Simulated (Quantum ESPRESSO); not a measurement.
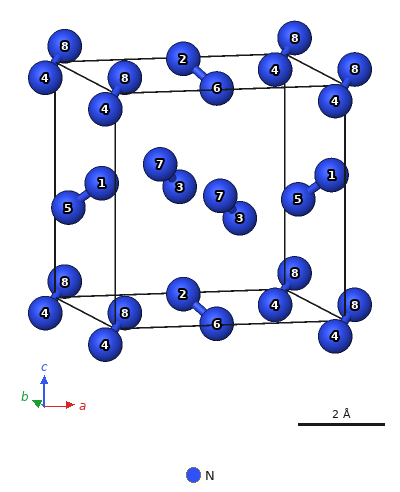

**Figure 1.** The structure (ball-and-stick view of the cell of the calculation, seen slightly off an axis; atoms are numbered from 1 in the order of the input). Near neighbours in the crystal (not all of them lie inside the picture): N has 1 N at 1.11 Å.

# Electronic-structure run, with input and output: N

The run: band-structure run of N (8 atoms in the cell). Method and program: Kohn-Sham DFT of a periodic cell, LDA, GBRV 1.5 LDA, no spin polarisation (Quantum ESPRESSO 7.5).

The structure derives from a Materials Project entry.

## Input file
```
&CONTROL
  calculation = 'scf'
  prefix = 'pwscf'
  outdir = './tmp'
  pseudo_dir = './pseudo'
  tprnfor = .true.
  tstress = .true.
  disk_io = 'low'
/
&SYSTEM
  ibrav = 0
  nat = 8
  ntyp = 1
  ecutwfc = 45
  ecutrho = 360
  nbnd = 28
  occupations = 'smearing'
  smearing = 'fd'
  degauss = 0.00367493
/
&ELECTRONS
  conv_thr = 1.6d-09
  electron_maxstep = 120
  mixing_beta = 0.5
/
ATOMIC_SPECIES
N     14.0070 n_lda_v1.2.uspp.F.UPF
CELL_PARAMETERS angstrom
   5.5605176600    0.0000000000    0.0000000000
   0.0000000000    5.5605176600    0.0000000000
   0.0000000000    0.0000000000    5.5605176600
ATOMIC_POSITIONS crystal
N      0.0573973300    0.4426026700    0.5573973300
N      0.4426026700    0.5573973300    0.0573973300
N      0.5573973300    0.0573973300    0.4426026700
N      0.9426026700    0.9426026700    0.9426026700
N      0.9426026700    0.5573973300    0.4426026700
N      0.5573973300    0.4426026700    0.9426026700
N      0.4426026700    0.9426026700    0.5573973300
N      0.0573973300    0.0573973300    0.0573973300
K_POINTS automatic
5 5 5 0 0 0
```

## File bands.in
```
&CONTROL
  calculation = 'bands'
  prefix = 'pwscf'
  outdir = './tmp'
  pseudo_dir = './pseudo'
  disk_io = 'low'
  verbosity = 'high'
/
&SYSTEM
  ibrav = 0
  nat = 8
  ntyp = 1
  ecutwfc = 45
  ecutrho = 360
  nbnd = 28
  occupations = 'smearing'
  smearing = 'fd'
  degauss = 0.00367493
/
&ELECTRONS
  conv_thr = 1d-08
  electron_maxstep = 120
  mixing_beta = 0.5
  diago_full_acc = .true.
  startingwfc = 'random'
/
ATOMIC_SPECIES
N     14.0070 n_lda_v1.2.uspp.F.UPF
CELL_PARAMETERS angstrom
   5.5605176600    0.0000000000    0.0000000000
   0.0000000000    5.5605176600    0.0000000000
   0.0000000000    0.0000000000    5.5605176600
ATOMIC_POSITIONS crystal
N      0.0573973300    0.4426026700    0.5573973300
N      0.4426026700    0.5573973300    0.0573973300
N      0.5573973300    0.0573973300    0.4426026700
N      0.9426026700    0.9426026700    0.9426026700
N      0.9426026700    0.5573973300    0.4426026700
N      0.5573973300    0.4426026700    0.9426026700
N      0.4426026700    0.9426026700    0.5573973300
N      0.0573973300    0.0573973300    0.0573973300
K_POINTS crystal
60
 0.0000000000  0.0000000000  0.0000000000 1
 0.0000000000  0.0714285714  0.0000000000 1
 0.0000000000  0.1428571429  0.0000000000 1
 0.0000000000  0.2142857143  0.0000000000 1
 0.0000000000  0.2857142857  0.0000000000 1
 0.0000000000  0.3571428571  0.0000000000 1
 0.0000000000  0.4285714286  0.0000000000 1
 0.0000000000  0.5000000000  0.0000000000 1
 0.0714285714  0.5000000000  0.0000000000 1
 0.1428571429  0.5000000000  0.0000000000 1
 0.2142857143  0.5000000000  0.0000000000 1
 0.2857142857  0.5000000000  0.0000000000 1
 0.3571428571  0.5000000000  0.0000000000 1
 0.4285714286  0.5000000000  0.0000000000 1
 0.5000000000  0.5000000000  0.0000000000 1
 0.4545454545  0.4545454545  0.0000000000 1
 0.4090909091  0.4090909091  0.0000000000 1
 0.3636363636  0.3636363636  0.0000000000 1
 0.3181818182  0.3181818182  0.0000000000 1
 0.2727272727  0.2727272727  0.0000000000 1
 0.2272727273  0.2272727273  0.0000000000 1
 0.1818181818  0.1818181818  0.0000000000 1
 0.1363636364  0.1363636364  0.0000000000 1
 0.0909090909  0.0909090909  0.0000000000 1
 0.0454545455  0.0454545455  0.0000000000 1
 0.0000000000  0.0000000000  0.0000000000 1
 0.0357142857  0.0357142857  0.0357142857 1
 0.0714285714  0.0714285714  0.0714285714 1
 0.1071428571  0.1071428571  0.1071428571 1
 0.1428571429  0.1428571429  0.1428571429 1
 0.1785714286  0.1785714286  0.1785714286 1
 0.2142857143  0.2142857143  0.2142857143 1
 0.2500000000  0.2500000000  0.2500000000 1
 0.2857142857  0.2857142857  0.2857142857 1
 0.3214285714  0.3214285714  0.3214285714 1
 0.3571428571  0.3571428571  0.3571428571 1
 0.3928571429  0.3928571429  0.3928571429 1
 0.4285714286  0.4285714286  0.4285714286 1
 0.4642857143  0.4642857143  0.4642857143 1
 0.5000000000  0.5000000000  0.5000000000 1
 0.4545454545  0.5000000000  0.4545454545 1
 0.4090909091  0.5000000000  0.4090909091 1
 0.3636363636  0.5000000000  0.3636363636 1
 0.3181818182  0.5000000000  0.3181818182 1
 0.2727272727  0.5000000000  0.2727272727 1
 0.2272727273  0.5000000000  0.2272727273 1
 0.1818181818  0.5000000000  0.1818181818 1
 0.1363636364  0.5000000000  0.1363636364 1
 0.0909090909  0.5000000000  0.0909090909 1
 0.0454545455  0.5000000000  0.0454545455 1
 0.0000000000  0.5000000000  0.0000000000 1
 0.5000000000  0.5000000000  0.0000000000 1
 0.5000000000  0.5000000000  0.0625000000 1
 0.5000000000  0.5000000000  0.1250000000 1
 0.5000000000  0.5000000000  0.1875000000 1
 0.5000000000  0.5000000000  0.2500000000 1
 0.5000000000  0.5000000000  0.3125000000 1
 0.5000000000  0.5000000000  0.3750000000 1
 0.5000000000  0.5000000000  0.4375000000 1
 0.5000000000  0.5000000000  0.5000000000 1
```

Machine: 2 threads of Intel Xeon (Granite Rapids), 64 GiB of memory available, shared host.

Run as:
```bash
OMP_NUM_THREADS=1 mpirun -n 2 pw.x -nk 2 -in pw.in > pw.out
OMP_NUM_THREADS=1 mpirun -n 2 pw.x -nk 2 -in bands.in > bands.out
```

## Log
```
This program is part of the open-source Quantum ESPRESSO suite
     for quantum simulation of materials; please cite
         "P. Giannozzi et al., J. Phys.:Condens. Matter 21 395502 (2009);
         "P. Giannozzi et al., J. Phys.:Condens. Matter 29 465901 (2017);
         "P. Giannozzi et al., J. Chem. Phys. 152 154105 (2020);
          URL
     in publications or presentations arising from this work. More details at

     Message from routine setup:
     using ibrav=0 with symmetry is DISCOURAGED, use correct ibrav instead

     K-points division:     npool     =       2
     Subspace diagonalization in iterative solution of the eigenvalue problem:
     a serial algorithm will be used

     G-vector sticks info
     --------------------
     sticks:   dense  smooth     PW     G-vecs:    dense   smooth      PW
     Sum        3149    1581    437               133819    47257    7075

     Using Slab Decomposition

     bravais-lattice index     =            0
     lattice parameter (alat)  =      10.5079  a.u.
     unit-cell volume          =    1160.2251 (a.u.)^3
     number of atoms/cell      =            8
     number of atomic types    =            1
     number of electrons       =        40.00
     number of Kohn-Sham states=           28
     kinetic-energy cutoff     =      45.0000  Ry
     charge density cutoff     =     360.0000  Ry
     scf convergence threshold =      1.6E-09
     mixing beta               =       0.5000
     number of iterations used =            8  plain     mixing
     Exchange-correlation= SLA  PZ   NOGX NOGC
                           (   1   1   0   0   0   0   0)

     celldm(1)=  10.507855  celldm(2)=   0.000000  celldm(3)=   0.000000
     celldm(4)=   0.000000  celldm(5)=   0.000000  celldm(6)=   0.000000

     crystal axes: (cart. coord. in units of alat)
               a(1) = (   1.000000   0.000000   0.000000 )
               a(2) = (   0.000000   1.000000   0.000000 )
               a(3) = (   0.000000   0.000000   1.000000 )

     reciprocal axes: (cart. coord. in units 2 pi/alat)
               b(1) = (  1.000000  0.000000  0.000000 )
               b(2) = (  0.000000  1.000000  0.000000 )
               b(3) = (  0.000000  0.000000  1.000000 )

     PseudoPot. # 1 for N  read from file:
     n_lda_v1.2.uspp.F.UPF
     Pseudo is Ultrasoft + core correction, Zval =  5.0
     Generated by new atomic code, or converted to UPF format
     Using radial grid of  729 points,  4 beta functions with:
                l(1) =   0
                l(2) =   0
                l(3) =   1
                l(4) =   1
     Q(r) pseudized with  8 coefficients,  rinner =    0.900   0.900   0.900

     atomic species   valence    mass     pseudopotential
     N                 5.00    14.00700     N ( 1.00)

     24 Sym. Ops., with inversion, found (18 have fractional translation)

   Cartesian axes

     site n.     atom                  positions (alat units)
         1        N      tau(   1) = (   0.0573973   0.4426027   0.5573973  )
         2        N      tau(   2) = (   0.4426027   0.5573973   0.0573973  )
         3        N      tau(   3) = (   0.5573973   0.0573973   0.4426027  )
         4        N      tau(   4) = (   0.9426027   0.9426027   0.9426027  )
         5        N      tau(   5) = (   0.9426027   0.5573973   0.4426027  )
         6        N      tau(   6) = (   0.5573973   0.4426027   0.9426027  )
         7        N      tau(   7) = (   0.4426027   0.9426027   0.5573973  )
         8        N      tau(   8) = (   0.0573973   0.0573973   0.0573973  )

     number of k points=    11  Fermi-Dirac smearing, width (Ry)=  0.0037
                       cart. coord. in units 2pi/alat
        k(    1) = (   0.0000000   0.0000000   0.0000000), wk =   0.0160000
        k(    2) = (   0.0000000   0.0000000   0.2000000), wk =   0.0960000
        k(    3) = (   0.0000000   0.0000000   0.4000000), wk =   0.0960000
        k(    4) = (   0.0000000   0.2000000   0.2000000), wk =   0.1920000
        k(    5) = (   0.0000000   0.2000000   0.4000000), wk =   0.1920000
        k(    6) = (   0.0000000   0.4000000   0.4000000), wk =   0.1920000
        k(    7) = (   0.2000000   0.2000000   0.2000000), wk =   0.1280000
        k(    8) = (   0.2000000   0.2000000   0.4000000), wk =   0.3840000
        k(    9) = (   0.2000000   0.4000000   0.4000000), wk =   0.3840000
        k(   10) = (   0.4000000   0.4000000   0.4000000), wk =   0.1280000
        k(   11) = (   0.0000000   0.4000000   0.2000000), wk =   0.1920000

     Dense  grid:   133819 G-vectors     FFT dimensions: (  64,  64,  64)

     Smooth grid:    47257 G-vectors     FFT dimensions: (  48,  48,  48)

     Initial potential from superposition of free atoms

     starting charge      39.9999, renormalised to      40.0000
     Starting wfcs are   32 randomized atomic wfcs

     Self-consistent Calculation

     iteration #  1     ecut=    45.00 Ry     beta= 0.50
     Davidson diagonalization with overlap
     ethr =  1.00E-02,  avg # of iterations =  2.0

     total energy              =    -161.00257157 Ry
     estimated scf accuracy    <       0.55238422 Ry

     iteration #  2     ecut=    45.00 Ry     beta= 0.50
     Davidson diagonalization with overlap
     ethr =  1.38E-03,  avg # of iterations =  2.0

     total energy              =    -161.03494128 Ry
     estimated scf accuracy    <       0.04805118 Ry

     iteration #  3     ecut=    45.00 Ry     beta= 0.50
     Davidson diagonalization with overlap
     ethr =  1.20E-04,  avg # of iterations =  2.0

     total energy              =    -161.03799721 Ry
     estimated scf accuracy    <       0.00386188 Ry

     iteration #  4     ecut=    45.00 Ry     beta= 0.50
     Davidson diagonalization with overlap
     ethr =  9.65E-06,  avg # of iterations =  2.0

     total energy              =    -161.03831337 Ry
     estimated scf accuracy    <       0.00005389 Ry

     iteration #  5     ecut=    45.00 Ry     beta= 0.50
     Davidson diagonalization with overlap
     ethr =  1.35E-07,  avg # of iterations =  2.0

     total energy              =    -161.03832923 Ry
     estimated scf accuracy    <       0.00000120 Ry

     iteration #  6     ecut=    45.00 Ry     beta= 0.50
     Davidson diagonalization with overlap
     ethr =  3.00E-09,  avg # of iterations =  2.7

     total energy              =    -161.03832931 Ry
     estimated scf accuracy    <       0.00000058 Ry

     iteration #  7     ecut=    45.00 Ry     beta= 0.50
     Davidson diagonalization with overlap
     ethr =  1.45E-09,  avg # of iterations =  2.0

     total energy              =    -161.03832947 Ry
     estimated scf accuracy    <       0.00000003 Ry

     iteration #  8     ecut=    45.00 Ry     beta= 0.50
     Davidson diagonalization with overlap
     ethr =  7.36E-11,  avg # of iterations =  2.0

     total energy              =    -161.03832947 Ry
     estimated scf accuracy    <          6.4E-09 Ry

     iteration #  9     ecut=    45.00 Ry     beta= 0.50
     Davidson diagonalization with overlap
     ethr =  1.60E-11,  avg # of iterations =  2.0

     End of self-consistent calculation

          k = 0.0000 0.0000 0.0000 (  5887 PWs)   bands (ev):

   -23.6958 -23.6274 -23.6274 -23.6274  -8.9512  -8.9512  -8.9512  -8.7271
    -7.3792  -7.3792  -7.3792  -7.1771  -7.1771  -6.9748  -6.9748  -6.9748
    -6.5831  -5.5577  -5.5577  -5.5577   1.5391   1.5391   1.5391   2.4846
     2.4846   2.4846   2.8071   2.8071

          k = 0.0000 0.0000 0.2000 (  5927 PWs)   bands (ev):

   -23.6893 -23.6339 -23.6273 -23.6273  -8.9437  -8.9413  -8.9280  -8.7465
    -7.4064  -7.3793  -7.3720  -7.2082  -7.1644  -7.1171  -7.0066  -6.9996
    -6.3534  -5.6048  -5.5468  -5.5461   1.6199   1.6284   1.6729   2.4444
     2.4559   2.5176   2.7129   2.7785

          k = 0.0000 0.0000 0.4000 (  5910 PWs)   bands (ev):

   -23.6721 -23.6510 -23.6272 -23.6272  -8.9291  -8.9265  -8.8689  -8.7995
    -7.4480  -7.4288  -7.3408  -7.2780  -7.1609  -7.1234  -7.0850  -7.0597
    -6.0193  -5.7566  -5.5288  -5.5281   1.7848   1.7981   2.0184   2.3580
     2.3743   2.4240   2.6018   2.7015

          k = 0.0000 0.2000 0.2000 (  5904 PWs)   bands (ev):

   -23.6833 -23.6332 -23.6332 -23.6279  -8.9411  -8.9268  -8.9197  -8.7671
    -7.4522  -7.3990  -7.3169  -7.2105  -7.1986  -7.1696  -7.0215  -6.9892
    -6.2279  -5.5949  -5.5934  -5.5459   1.6908   1.7533   1.7578   2.4203
     2.4683   2.4890   2.6752   2.7114

          k = 0.0000 0.2000 0.4000 (  5906 PWs)   bands (ev):

   -23.6678 -23.6486 -23.6315 -23.6294  -8.9301  -8.9175  -8.8808  -8.8197
    -7.4774  -7.4081  -7.3580  -7.2812  -7.1491  -7.1215  -7.0638  -7.0497
    -5.9717  -5.7382  -5.5719  -5.5523   1.8524   1.9022   2.0722   2.3528
     2.4016   2.4332   2.5425   2.6254

          k = 0.0000 0.4000 0.4000 (  5930 PWs)   bands (ev):

   -23.6565 -23.6426 -23.6426 -23.6353  -8.9207  -8.9034  -8.8995  -8.8633
    -7.4728  -7.4155  -7.3757  -7.3195  -7.1124  -7.1032  -7.0551  -7.0320
    -5.8428  -5.6876  -5.6869  -5.6163   2.0342   2.1426   2.1521   2.3490
     2.3731   2.4205   2.4417   2.4714

          k = 0.2000 0.2000 0.2000 (  5893 PWs)   bands (ev):

   -23.6780 -23.6331 -23.6331 -23.6331  -8.9343  -8.9343  -8.9103  -8.7891
    -7.4906  -7.3401  -7.3401  -7.2638  -7.1776  -7.1776  -6.9986  -6.9986
    -6.1454  -5.6033  -5.6033  -5.5775   1.7651   1.8469   1.8469   2.4052
     2.4628   2.4628   2.6504   2.6504

          k = 0.2000 0.2000 0.4000 (  5935 PWs)   bands (ev):

   -23.6641 -23.6469 -23.6330 -23.6330  -8.9329  -8.9256  -8.8908  -8.8411
    -7.4902  -7.4207  -7.3048  -7.2804  -7.1628  -7.1283  -7.0294  -7.0218
    -5.9443  -5.7355  -5.6020  -5.5907   1.9224   1.9837   2.1206   2.3403
     2.3890   2.4266   2.5217   2.5853

          k = 0.2000 0.4000 0.4000 (  5910 PWs)   bands (ev):

   -23.6544 -23.6425 -23.6425 -23.6372  -8.9342  -8.9245  -8.9134  -8.8866
    -7.4572  -7.3853  -7.3682  -7.3186  -7.0930  -7.0727  -7.0230  -7.0103
    -5.8500  -5.7168  -5.7070  -5.6565   2.0730   2.1720   2.2018   2.3215
     2.3626   2.3938   2.4659   2.4754

          k = 0.4000 0.4000 0.4000 (  5917 PWs)   bands (ev):

   -23.6489 -23.6424 -23.6424 -23.6424  -8.9498  -8.9498  -8.9420  -8.9294
    -7.4074  -7.3536  -7.3498  -7.3498  -7.0218  -7.0218  -6.9832  -6.9832
    -5.8335  -5.7567  -5.7567  -5.7462   2.1540   2.2414   2.2414   2.2525
     2.3927   2.3927   2.4642   2.4642

          k = 0.0000 0.4000 0.2000 (  5906 PWs)   bands (ev):

   -23.6678 -23.6486 -23.6315 -23.6294  -8.9274  -8.9240  -8.8772  -8.8191
    -7.4825  -7.4554  -7.2547  -7.2407  -7.2283  -7.1655  -7.0573  -7.0250
    -5.9718  -5.7387  -5.5703  -5.5532   1.8607   1.9002   2.0685   2.3615
     2.3645   2.4332   2.5565   2.6385

     the Fermi energy is    -3.5687 ev

!    total energy              =    -161.03832947 Ry
     estimated scf accuracy    <          1.1E-11 Ry
     smearing contrib. (-TS)   =       0.00000000 Ry
     internal energy E=F+TS    =    -161.03832947 Ry

     The total energy is F=E-TS. E is the sum of the following terms:
     one-electron contribution =    -114.40111966 Ry
     hartree contribution      =      67.10290852 Ry
     xc contribution           =     -40.84632402 Ry
     ewald contribution        =     -72.89379431 Ry

     convergence has been achieved in   9 iterations

     Forces acting on atoms (cartesian axes, Ry/au):

     atom    1 type  1   force =    -0.01537439    0.01537439   -0.01537439
     atom    2 type  1   force =     0.01537439   -0.01537439   -0.01537439
     atom    3 type  1   force =    -0.01537439   -0.01537439    0.01537439
     atom    4 type  1   force =     0.01537439    0.01537439    0.01537439
     atom    5 type  1   force =     0.01537439   -0.01537439    0.01537439
     atom    6 type  1   force =    -0.01537439    0.01537439    0.01537439
     atom    7 type  1   force =     0.01537439    0.01537439   -0.01537439
     atom    8 type  1   force =    -0.01537439   -0.01537439   -0.01537439

     Total force =     0.075319     Total SCF correction =     0.000008

     Computing stress (Cartesian axis) and pressure

          total   stress  (Ry/bohr**3)                   (kbar)     P=      -15.37
  -0.00010448   0.00000000   0.00000000          -15.37        0.00        0.00
   0.00000000  -0.00010448   0.00000000            0.00      -15.37        0.00
   0.00000000   0.00000000  -0.00010448            0.00        0.00      -15.37

=------------------------------------------------------------------------------=
   JOB DONE.
=------------------------------------------------------------------------------=
```

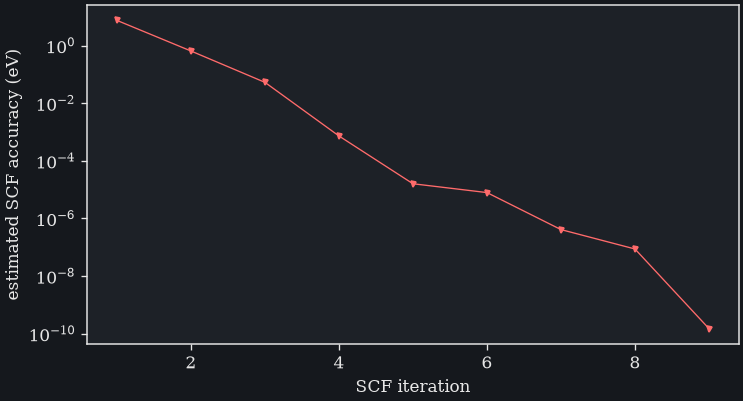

**Figure 2.** Convergence of the self-consistent field: estimated SCF accuracy against the iteration. The field takes 9 iterations in all.

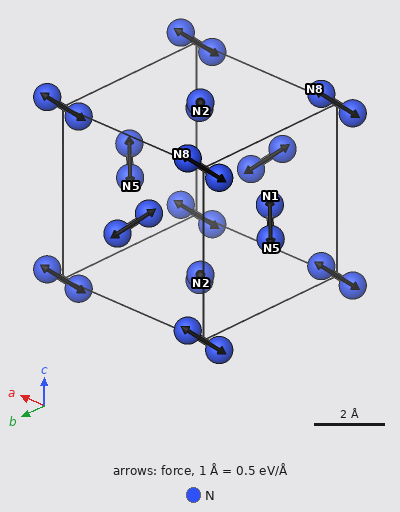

**Figure 3.** Forces on the atoms as black arrows (ball-and-stick view of the cell of the calculation, seen at an oblique angle; atoms are numbered from 1 in the order of the input). The largest act on all 8 N atoms (0.68 eV/Å). The geometry is not a stationary point of this energy.

## Key numbers

| quantity | value |
| --- | --- |
| outcome | converged |
| space group (tolerance 0.01 Å) | Pa-3 (205) |
| electrons treated | 40 |
| free energy | −2191.0381 eV |
| Fermi energy of the self-consistent step | −3.569 eV |
| gap on the k-point mesh | 7.07 eV |
| gap on the band path | 7.06 eV |
| pressure | −1.54 GPa |
| largest force (length of the vector) | 0.685 eV/Å |
| wall time | 53 s (CPU time 1.8 min) |
| peak memory | 0.34 GiB |
